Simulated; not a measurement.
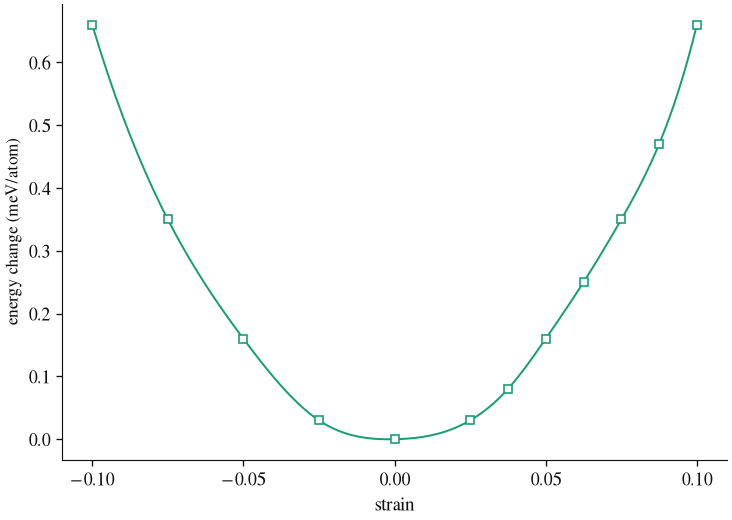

The figure shows the energy change against strain.

Calculation: homogeneous strain of a crystal along one Voigt pattern with engineering shear, fractional coordinates fixed, by plane-wave density functional theory with PAW datasets, free energies less that of the undisturbed cell, pressure positive in compression; scalar-relativistic. Level: PBEsol, no spin polarisation.

Q: For which of these solids was it computed?
A. Sn, Immm (No. 71), 28.7 Å³/atom, strain pattern [0, 0, 0, 0, 0, 1]
B. W₃N₄, Pm-3m (No. 221), 10.4 Å³/atom, strain pattern [0, 0, 1, 0, 0, 0]
C. SnO, P4/nmm (No. 129), 17.2 Å³/atom, strain pattern [0, 0, 0, 1, 0, 0]

A: A, Sn: energy change from 0.00 meV/atom to 0.66 meV/atom. The others give: W₃N₄, energy change from 0.00 meV/atom to 10.97 meV/atom; SnO, energy change from 0.00 meV/atom to 1.16 meV/atom.

For Sn, limits of the calculation: reference crystal is not relaxed.

Cost: 24 of the runs behind this (PBEsol single point) needed 3.6 to 89 s of wall time each (median 50 s), on 1 to 2 threads of Intel Xeon at 2.5 GHz (Skylake/Cascade Lake) or Intel Xeon at 2.7 GHz. The hosts were shared, so the times are rough. The program was a development build.
